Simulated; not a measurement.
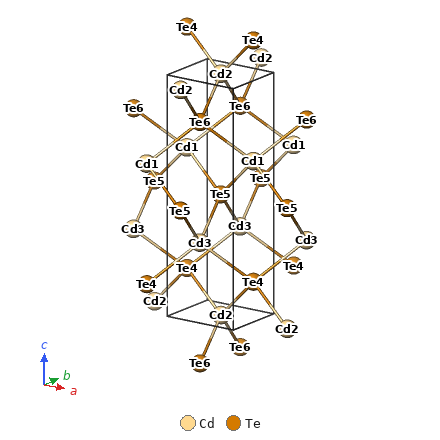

The system is CdTe (P3_121, No. 152; 6 atoms in the cell); the picture shows the reference structure. 
- The energy is mapped over two homogeneous strains (x along [1 0 0], y along [1 2 0], z along [0 0 1] of the conventional cell).
- The first coordinate is: engineering shear strain xy; the second: strain +e along x and -e along y.
- Nothing is relaxed (fractional coordinates fixed).
- The grid has 7 × 7 points; 28 points were computed and 21 follow by symmetry.
- Points are written as (first, second).
- Energies are in meV/atom, from the lowest grid point.
- Level of theory: DFT PBEsol, scalar-relativistic, plane waves, PAW. Settings: cutoff 420 eV, k-mesh 9×9×4 in the order of the run's cell vectors, gaussian smearing 0.03 eV, no spin polarisation.

Its coordinates:

```
CELL_PARAMETERS angstrom
4.52260 0.00000 0.00000
-2.26130 3.91669 0.00000
0.00000 0.00000 10.26720
ATOMIC_POSITIONS crystal
Cd 0.00000 0.49414 0.66667
Cd 0.50586 0.50586 0.00000
Cd 0.49414 0.00000 0.33333
Te 0.00000 0.49712 0.16667
Te 0.50288 0.50288 0.50000
Te 0.49712 0.00000 0.83333
```

The input of one point:

```yaml
crystal:
  lattice:
    - [4.522599574, 0.0, 0.0]
    - [-2.261299787, 3.9166861222, 0.0]
    - [0.0, 0.0, 10.2671964247]
  atoms:
    - { symbol: Cd, position: [0.0, 0.494140096, 0.6666666667] }
    - { symbol: Cd, position: [0.505859904, 0.505859904, 0.0] }
    - { symbol: Cd, position: [0.494140096, 0.0, 0.3333333333] }
    - { symbol: Te, position: [0.0, 0.4971164622, 0.1666666667] }
    - { symbol: Te, position: [0.5028835378, 0.5028835378, 0.5] }
    - { symbol: Te, position: [0.4971164622, 0.0, 0.8333333333] }
basis:
  ecutwfc: 420
kpoints:
  mp_grid: { grid: [9, 9, 4] }
hamiltonian:
  xc: pbesol
  pseudopotentials: { kind: paw, paw: { folder: soft_1 } }
scf:
  occupations: { method: gaussian, width: 0.03 }
output:
  forces: true
  stress: true
  eigenvalues: true
```

Range: engineering shear strain xy from −8.0 to 8.0 %; strain +e along x and -e along y from −11.0 to 11.0 %.

> What landscape does the calculation give?

The lowest grid point is at (0.0 %, 0.0 %). No other kind of well shows on this grid. The highest grid point, (−8.0 %, −11.0 %), lies 148 meV/atom above the lowest. Round the minimum the two coordinates are nearly uncoupled.

```csv
"second ↓, first →",−8.0,−5.3,−2.7,0.0,2.7,5.3,8.0
11.0,119,105,97,94,97,105,119
7.3,67,55,48,45,48,55,67
3.7,31,20,14,12,14,20,31
0.0,15,7,2,0,2,7,15
−3.7,26,19,15,14,15,19,26
−7.3,68,63,60,59,60,63,68
−11.0,148,144,142,142,142,144,148
```

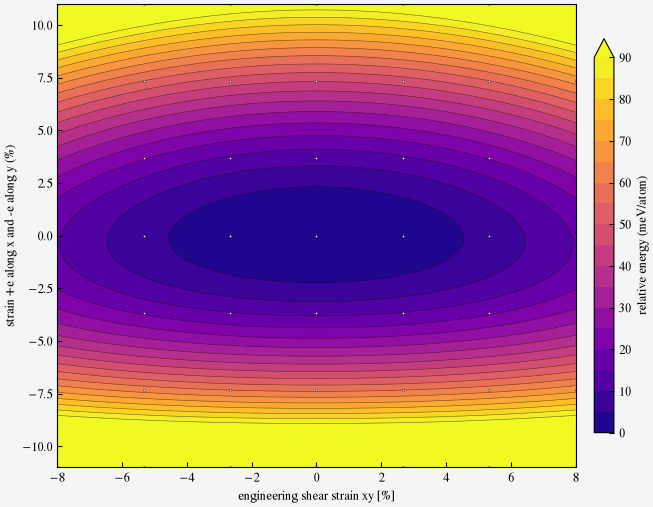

The picture shows filled contours, dots at the grid points, one colour for all values above the top of the scale. Between grid points the surface is interpolated.

Each point was launched as `dft run input.yaml --threads 4 --pin off --max-ram 8192MiB --backend cpu --events-out ev --progress --plain --runs-dir out`. Time for the 28 points that were run: 22 min on 4 threads of Arm Neoverse V1, with other jobs on the host.
